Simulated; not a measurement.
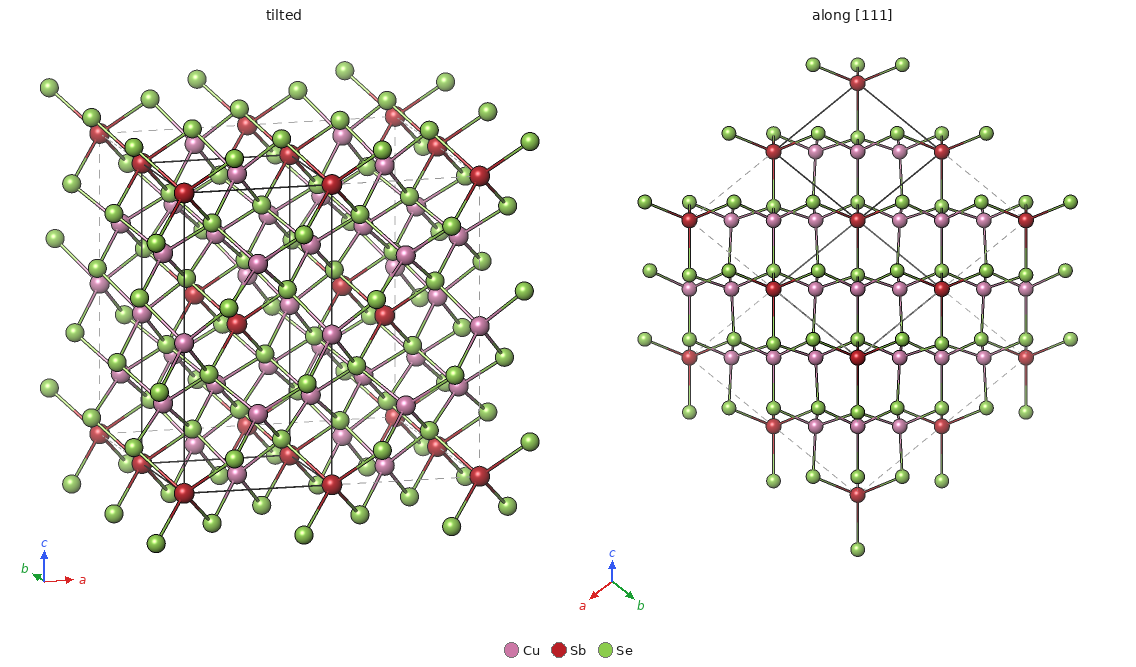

We look at a ball-and-stick model of the crystal slightly off an axis and along [111]. Solid lines give the conventional unit cell, repeated here 2×2×1 times. Some atoms of the next cells are drawn as well. Cell: a = 5.661 Å, b = 5.661 Å, c = 11.296 Å, α = 90.00°, β = 90.00°, γ = 90.00°.

In words:

- It has the composition Cu₃SbSe₄.
- Its lattice is body-centred tetragonal, its space group I-42m (No. 121).
- Content of the cell: 6 Cu, 2 Sb, 8 Se (Z = 2).
- The coordination shell of Cu holds four Se in a distorted tetrahedral arrangement at about 2.4 Å. Around each Sb lie four Se in a tetrahedral arrangement at about 2.6 Å. Each Se atom is coordinated by three Cu and one Sb in a distorted tetrahedral arrangement (about 2.4 Å to Cu, 2.6 Å to Sb).
- The bonds build a three-dimensional framework.

Starting structure: a structure as deposited in the Crystallography Open Database. Earlier steps of the study may have refined or changed the cell and positions. The program was used for an electronic-structure calculation on it.

Time and hardware: the HSE06 single point behind this (8 atoms in its input) took 2.8 min (wall time) on one NVIDIA H100 GPU, with 2 threads of AMD EPYC 7R13 (Zen 3). The host was shared, and the program was a development build.
